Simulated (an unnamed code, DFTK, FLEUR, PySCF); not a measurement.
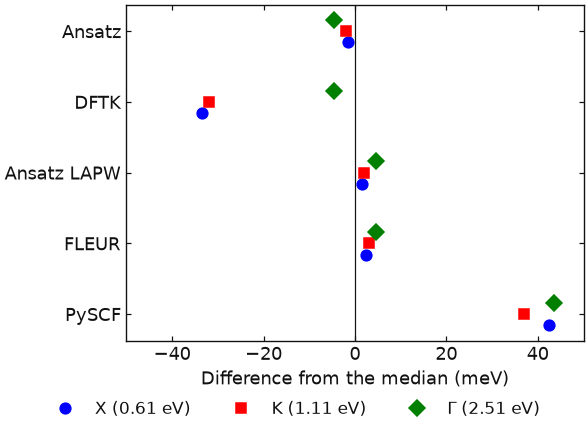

Lowest conduction level at each named k point, counted from the valence-band top at Γ, for diamond-type Si, space group Fd-3m (No. 227), 2 atoms in the primitive cell; cubic a = 5.444 Å. Five runs by four programs used PBEsol (no spin polarisation, no spin-orbit coupling) on the same cell and 8×8×8 k mesh. The plot shows each result less the median of the plane-wave and all-electron runs, which the legend gives. The smallest gap over all k points computed is less than these values: 0.52 eV in FLEUR, from the valence top at Γ to the conduction bottom at (0, 0.375, 0.375) in reduced coordinates.

**What spread should one expect between these programs?**

The plane-wave and all-electron programs (FLEUR, unnamed-code LAPW, DFTK and the unnamed code) agree within 37 meV at these points. PySCF departs by up to +43 meV (at Γ). At a point that isn't plotted the departure is larger: +158 meV for PySCF at W.

| program | kind | valence electrons | X (eV) | K (eV) | Γ (eV) |
| --- | --- | --- | --- | --- | --- |
| PySCF | local basis | 8 | 0.652 | 1.143 | 2.558 |
| FLEUR | all-electron | – | 0.612 | 1.109 | 2.519 |
| unnamed-code LAPW | all-electron | – | 0.611 | 1.108 | 2.519 |
| DFTK | plane waves | 8 | 0.576 | 1.074 | 2.510 |
| unnamed code | plane waves | 8 | 0.608 | 1.104 | 2.510 |

Settings. DZVP-MOLOPT-SR/GTH-PBE (potentials made for PBE), Fermi-Dirac smearing of 0.05 eV (PySCF 2.14.0). all-electron, Fermi-Dirac smearing of 0.05 eV (FLEUR). all-electron LAPW, Fermi-Dirac smearing of 0.05 eV (unnamed code). cp2k.nc.sr.pbe.v0_1.semicore.gth (PBE, GTH), 571 eV cutoff, Fermi-Dirac smearing of 0.05 eV (DFTK 0.8.2). PseudoDojo standard (PBEsol files), 490 eV cutoff, Fermi-Dirac smearing of 0.05 eV (unnamed code).

LDA, GGA and most meta-GGA functionals understate gaps. DFTK and PySCF: the potentials were made for another functional. GTH potentials come without recommended cutoffs, and this one wasn't checked for convergence. PySCF: the basis of atomic orbitals isn't converged, which shifts gaps and empty levels.

Wall time of the runs with 2 atoms in the input: PBEsol band structure in the unnamed code, 1.1 s on 2 threads; PBEsol single point in the unnamed code, 9.1 s on one thread. The hosts were shared with other jobs. The unnamed code was a development build.
